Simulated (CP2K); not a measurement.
## GeAs: 6 runs along one coordinate

System: GeAs (I4mm, 2 atoms in the cell).
Method: Kohn-Sham DFT of a periodic cell, PBE, GTH-PBE with UZH-TZVP basis, no spin polarisation (CP2K 2026.2).

The 6 runs differ only in the geometry, by an even scaling of the cell at fixed fractional positions. The structure derives from a Materials Project entry.

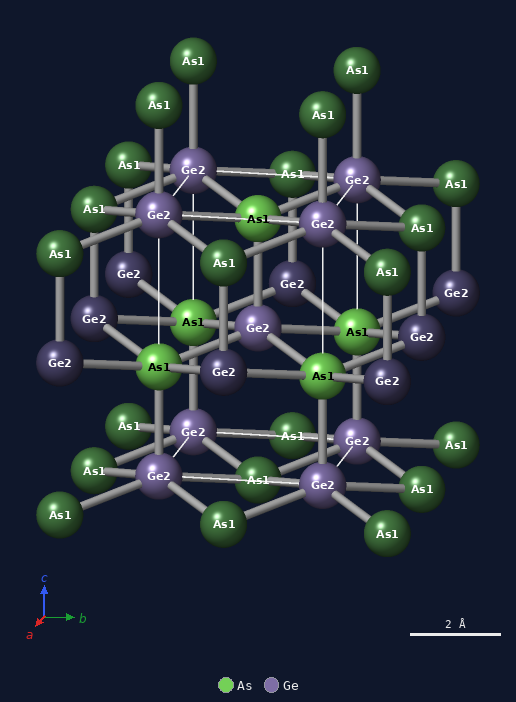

Figure 1. The structure of run 4 (ball-and-stick view of the cell 2 times as large as that of the calculation, set on its symmetry axes, seen slightly off an axis; neighbours outside the cell are drawn fainter; atoms are numbered from 1 in the order of the input).

## Input of run 4
```
&GLOBAL
  PROJECT geas_eos
  RUN_TYPE ENERGY_FORCE
  PRINT_LEVEL LOW
&END GLOBAL
&FORCE_EVAL
  METHOD QS
  STRESS_TENSOR ANALYTICAL
  &DFT
    BASIS_SET_FILE_NAME BASIS_MOLOPT_UZH
    POTENTIAL_FILE_NAME POTENTIAL_UZH
    WFN_RESTART_FILE_NAME previous-RESTART.kp
    &MGRID
      CUTOFF 450
      REL_CUTOFF 60
      NGRIDS 4
    &END MGRID
    &QS
      METHOD GPW
      EPS_DEFAULT 1.0E-10
    &END QS
    &KPOINTS
      SCHEME MONKHORST-PACK 10 10 10
      GAMMA_CENTERED T
      SYMMETRY T
      SYMMETRY_BACKEND SPGLIB
    &END KPOINTS
    &SCF
      SCF_GUESS RESTART
      EPS_SCF 1.0E-6
      MAX_SCF 100
      ADDED_MOS 10
      CHOLESKY OFF
      EPS_EIGVAL 1.0E-7
      &DIAGONALIZATION ON
        ALGORITHM STANDARD
      &END DIAGONALIZATION
      &MIXING ON
        METHOD BROYDEN_MIXING
        ALPHA 0.4
        BETA 1.5
        NBUFFER 8
      &END MIXING
      &SMEAR ON
        METHOD FERMI_DIRAC
        ELECTRONIC_TEMPERATURE [K] 580.226
      &END SMEAR
    &END SCF
    &XC
      &XC_FUNCTIONAL PBE
      &END XC_FUNCTIONAL
    &END XC
    &PRINT
      &KPOINTS ON
      &END KPOINTS
      &MULLIKEN ON
      &END MULLIKEN
      &MO ON
        ENERGIES T
        OCCUPATION_NUMBERS T
        &EACH
          QS_SCF 0
        &END EACH
        ADD_LAST NUMERIC
      &END MO
    &END PRINT
  &END DFT
  &SUBSYS
    &CELL
      ABC 4.0444966733 4.0444966733 4.0444966732
      ALPHA_BETA_GAMMA 124.6350434415 124.6350434418 82.1434026598
      PERIODIC XYZ
    &END CELL
    &COORD
      SCALED
      As  0.4159460000 0.4159460000 0.0000000000
      Ge  0.9980540000 0.9980540000 0.0000000000
    &END COORD
    &KIND As
      BASIS_SET TZVP-MOLOPT-PBE-GTH-q5
      POTENTIAL GTH-PBE-q5
    &END KIND
    &KIND Ge
      BASIS_SET TZVP-MOLOPT-PBE-GTH-q4
      POTENTIAL GTH-PBE-q4
    &END KIND
    &PRINT
      &ATOMIC_COORDINATES ON
      &END ATOMIC_COORDINATES
      &CELL ON
      &END CELL
    &END PRINT
  &END SUBSYS
  &PRINT
    &FORCES ON
    &END FORCES
    &STRESS_TENSOR ON
    &END STRESS_TENSOR
  &END PRINT
&END FORCE_EVAL
```

Command:
```bash
OMP_NUM_THREADS=1 cp2k.psmp -i geas_eos.inp -o geas_eos.out
```

Run 2 has the same physical settings and fractional positions; its lattice vectors (Å) are:
```
   3.963585    0.000000    0.000000
   0.541799    3.926380    0.000000
  -2.252692   -1.963190    2.604087
```

## Results, with one run withheld

```csv
run,volume per atom (Å³),"free energy per atom, from the lowest run given (meV)",pressure (GPa)
1,19.841,22.56,5.59
2,20.263,?,?
3,20.685,2.86,2.02
4,21.530,0.00,−0.84
5,21.952,3.82,−2.04
6,22.374,10.66,−3.12
```

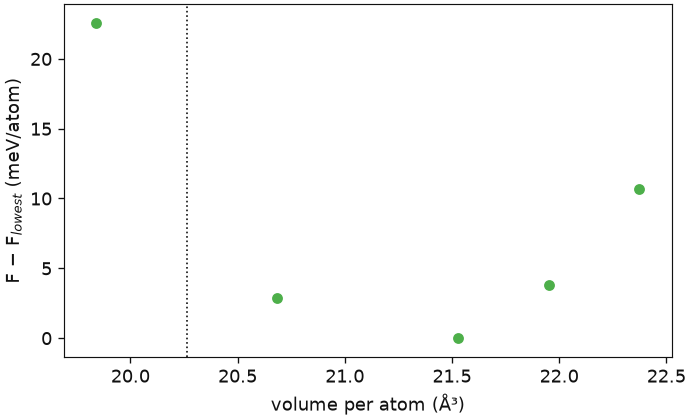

Figure 2. Free energy per atom of the runs given; the dotted line marks run 2.

Estimate the energy of run 2 from the others.

A cubic polynomial in V^(−2/3) (the Birch–Murnaghan form), fitted to the 5 runs given, misses them by under 0.01 meV per atom. With x = V^(−2/3) − 0.13037 Å⁻², it reads F = −0.69914 + 97.374 x + 6.0676e+05 x² + 1.2247e+06 x³ (meV per atom). At run 2 it gives 10.37 meV per atom, and the run itself gives 10.37. The slope of the fit gives a pressure −dF/dV of 3.71 GPa there, and the run prints 3.71 GPa. The fit has its minimum at 21.263 Å³ per atom, where V d²F/dV² gives 69 GPa. Cell shape and fractional positions are held, so this is the stiffness under even scaling; the relaxed bulk modulus wasn't computed.

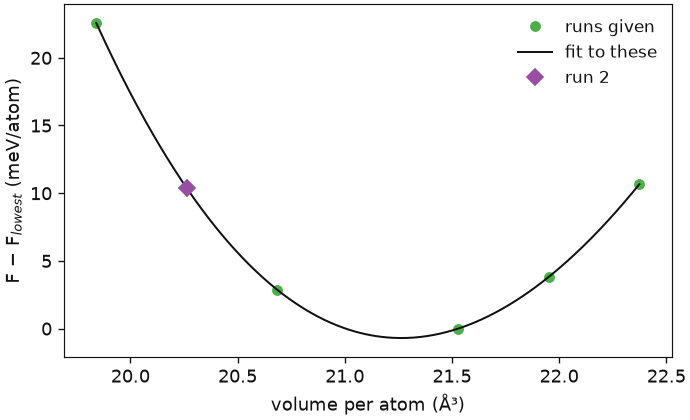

Figure 3. The fit and the withheld run.

## Some lines of the output (run 2)
```
[...]
 CELL| Volume [angstrom^3]:                                            40.526211
 CELL_REF| Volume [angstrom^3]:                                        40.526211
                        Smear method:                                FERMI_DIRAC
  Step     Update method      Time    Convergence         Total energy    Change
  Fermi energy:                                                 0.21667221830772
  Total energy:                                               -10.23715602185109
  Total energy (extrapolated to T->0):                        -10.23703166419308
 MO| E(Fermi):            0.216672 a.u.          5.895951 eV
 MO| Band gap:            0.222118 a.u.          6.044145 eV
 MO| Band gap:            0.171102 a.u.          4.655935 eV
 MO| Band gap:            0.261618 a.u.          7.118991 eV
 MO| Band gap:            0.207897 a.u.          5.657159 eV
```

Cost: 6 timed runs behind this (PBE single point; inputs of 2 atoms) took 17 to 20 s of wall time each (median 18 s), on one thread of Arm Neoverse V1. The hosts were shared, so the times are rough.
